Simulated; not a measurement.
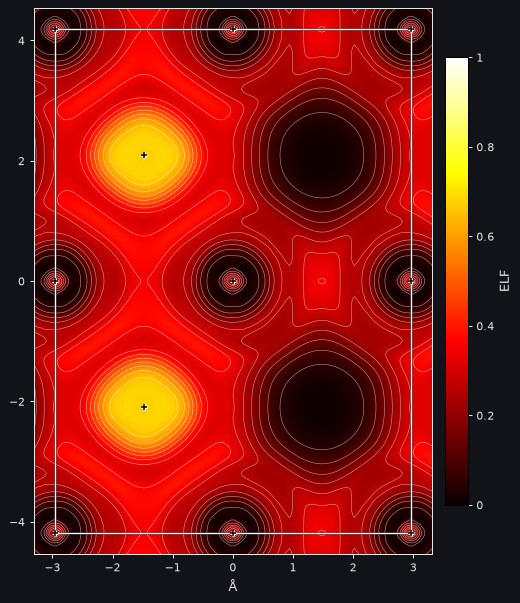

The electron localisation function on a plane through atoms (crosses mark nuclei in the plane).

Method: DFT PBEsol, scalar-relativistic, plane waves, PAW.

Candidates:
A. AgB$_{2}$, a = 3.02 Å, b = 3.02 Å, c = 3.83 Å, α = 90.00°, β = 90.00°, γ = 120.00°. Space group P6/mmm; changed on purpose from its base cell (uniaxial strain along c, a, b and atoms relaxed: -3.0 %); computed without spin polarisation.
B. Li$_{3}$Pb, a = 6.63 Å, b = 6.63 Å, c = 6.63 Å, α = 90.00°, β = 90.00°, γ = 90.00°. Space group Fm-3m; computed without spin polarisation.
C. Ga$_{2}$Pt, a = 5.92 Å, b = 5.92 Å, c = 5.92 Å, α = 90.00°, β = 90.00°, γ = 90.00°. Space group Fm-3m.

Which candidate gave the map?

Answer. Candidate C: Ga$_{2}$Pt on the (110) plane of the conventional cell, which holds Ga and Pt. Ga–Pt (2.56 Å): the ELF is about 0.40 at the midpoint.

Time and hardware: 3 timed runs behind this (PBEsol cell relaxation; inputs of 3 to 4 atoms) took 15 to 94 s of wall time each, on one thread of Arm Neoverse V1 or Arm Neoverse V2. The hosts were shared, so the times are rough. The program was a development build.
